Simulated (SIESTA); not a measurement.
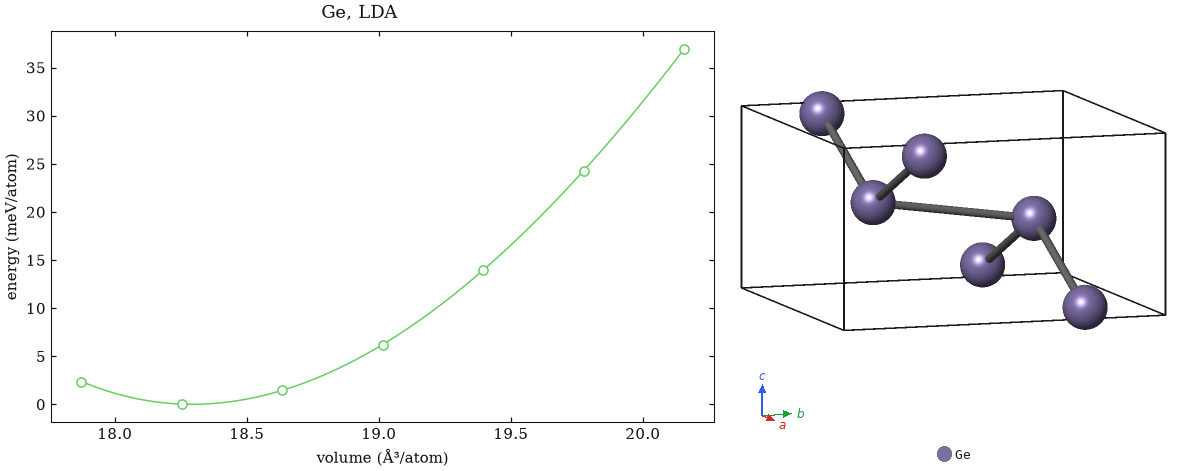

The plot gives the computed energy against volume for Ge, space group Imma (No. 74). The conventional cell is drawn beside the plot.

The given structure:
```
Ge
1.0
    -2.49590    2.65086    1.43695
     2.49590   -2.65086    1.43695
     2.49590    2.65086   -1.43695
Ge
2
Direct
  0.31406 0.06406 0.25000
  0.68594 0.93594 0.75000
```

Calculation (SIESTA 5.4.2): DFT in numerical atomic orbitals with pseudopotentials, no spin polarisation; energies at scaled volumes of the given cell, shape and fractions fixed, counted from the fit's minimum, third-order Birch-Murnaghan fit. Level: LDA.

k mesh 11×11×11; occupations Fermi–Dirac; smearing width 0.05 eV; potentials PseudoDojo 0.4 standard, converted to PSML, two zetas on semicore shells; program settings basis DZP, mesh cutoff 800 Ry.

This calculation gives: equilibrium volume 18.29 Å³/atom and bulk modulus 75.5 GPa.

Now the level changes from LDA to PBEsol. Predict the effect.

The equilibrium volume rises from 18.29 to 18.77 Å³/atom (+2.6 %) and the bulk modulus falls from 75.5 to 72.0 GPa (−4.6 %).

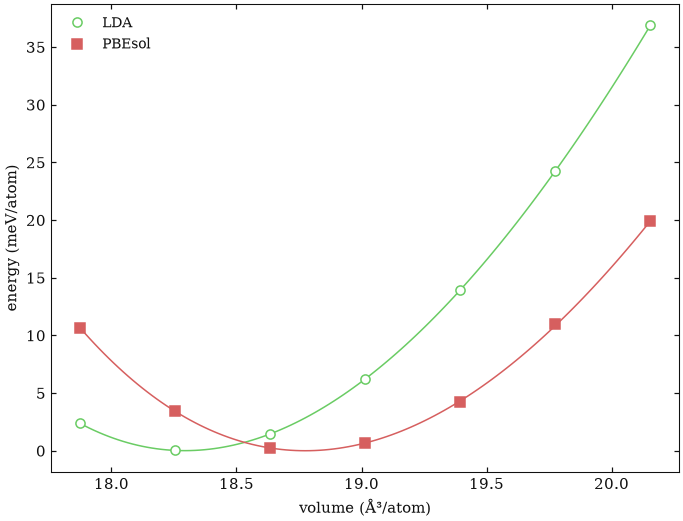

The two results together.

For both, limits of the calculation: mulliken charges mean little with such far-reaching orbitals; the atomic fractions, and in a volume scan the shape, are frozen while scaling, which makes layered, chain and framework solids too stiff.

V0 and the bulk modulus come from third-order Birch–Murnaghan fits.

Wall times with 2 atoms in the input: LDA single point (7 runs), 3.3 to 4 min each; PBEsol single point (7 runs), 3.4 to 4.2 min each; LDA equation of state, 26 min; PBEsol equation of state, 26 min. They ran on one thread of AMD EPYC 7R43 (Zen 3). Each time covers all that its run computed. The hosts were shared, so the times are rough.
